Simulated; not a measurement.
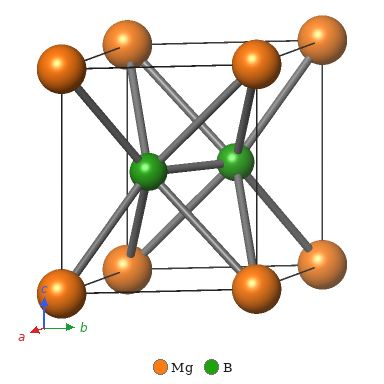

System: MgB₂, space group P6/mmm (No. 191). The picture shows the conventional cell.

The given structure:
```
CELL_PARAMETERS angstrom
3.08500 0.00000 0.00000
-1.54250 2.67169 0.00000
0.00000 0.00000 3.52300
ATOMIC_POSITIONS crystal
Mg 0.00000 0.00000 0.00000
B 0.33333 0.66667 0.50000
B 0.66667 0.33333 0.50000
```

How it was computed, with an electronic-structure code: volume and cell lengths of one structure relaxed by several density functionals; plane waves with PAW datasets, Γ-centred k mesh. All runs: no spin polarisation.

```json
{"setting": "occupations", "value": "Gaussian"}
{"setting": "smearing width", "value": "0.1 eV"}
```

The space group named is that of the starting cell.

What does the calculation give for the volume by functional? The cases: PBE; PBEsol; PBE+D3(BJ).

PBE+D3(BJ) gives 9.300 Å³/atom, PBEsol 9.476 Å³/atom and PBE 9.620 Å³/atom.

```json
{"functional": "PBE", "volume (Å³/atom)": "9.620"}
{"functional": "PBEsol", "volume (Å³/atom)": "9.476"}
{"functional": "PBE+D3(BJ)", "volume (Å³/atom)": "9.300"}
```

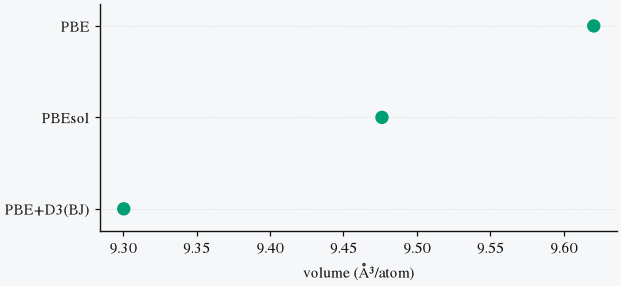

Wall times with 3 atoms in the input, where recorded: PBE cell relaxation, 23 s on one thread of Arm Neoverse V1; PBEsol cell relaxation, 24 s on one thread of Arm Neoverse V2; PBE+D3(BJ) cell relaxation, 28 s on one thread of Arm Neoverse V2. Each time covers all that its run computed. The hosts were shared with other jobs. The program was a development build.
